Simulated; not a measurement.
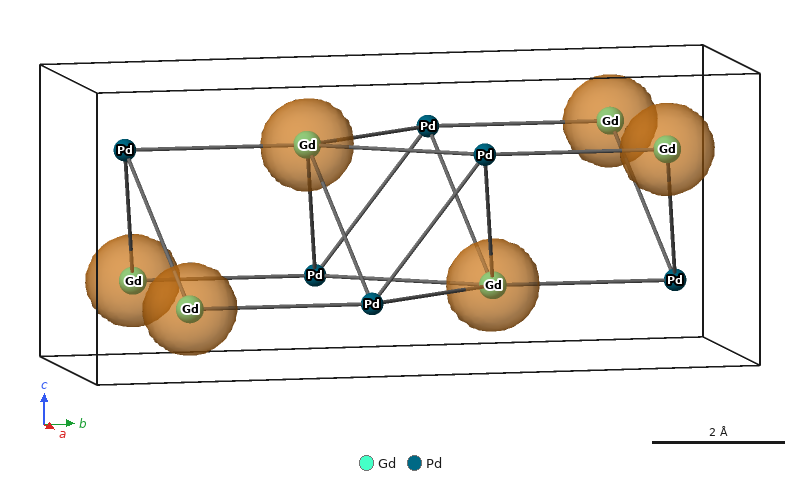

GdPd. Isosurfaces of the magnetisation density (up minus down) at +1 (orange) and −1 e/Å³ (purple), seen slightly off an axis. Sticks mark near contacts.

Space group Cmcm; computed pressure about 7 GPa in this cell; spin-polarised.

The calculation used DFT, PBE, PAW with the program's default frozen-core files, scalar-relativistic.

In a PAW calculation such maps are meaningful between the atoms, not at the nuclei.

```
Gd Pd
1.0
     3.68551    0.00000    0.00000
     0.00000   10.40741    0.00000
     0.00000    0.00000    4.48653
Gd Pd
4 4
Direct
  0.00000 0.14000 0.25000
  0.50000 0.64000 0.25000
  0.00000 0.86000 0.75000
  0.50000 0.36000 0.75000
  0.00000 0.41500 0.25000
  0.50000 0.91500 0.25000
  0.00000 0.58500 0.75000
  0.50000 0.08500 0.75000
```

Question: Where is the spin, and how is it ordered?

Answer: The largest spin moments sit on Gd: +7.0 μB (×4) in one cell of 8 atoms: parallel moments (a ferromagnetic arrangement) in this solution. The cell of the calculation (4 atoms) carries 14.4 μB of net spin moment. Only one sign reaches the isovalue.

Run time: a run of the calculation behind this (4 atoms in its input) took 36 s of wall time on 2 threads of Arm Neoverse V2, with a peak memory of 0.79 GiB. The command was `dft run input.yaml --threads 2 --pin off --max-ram 6144MiB --backend cpu --events-out ev --progress --plain --runs-dir out`. The host was shared with other jobs. The program was a development build.
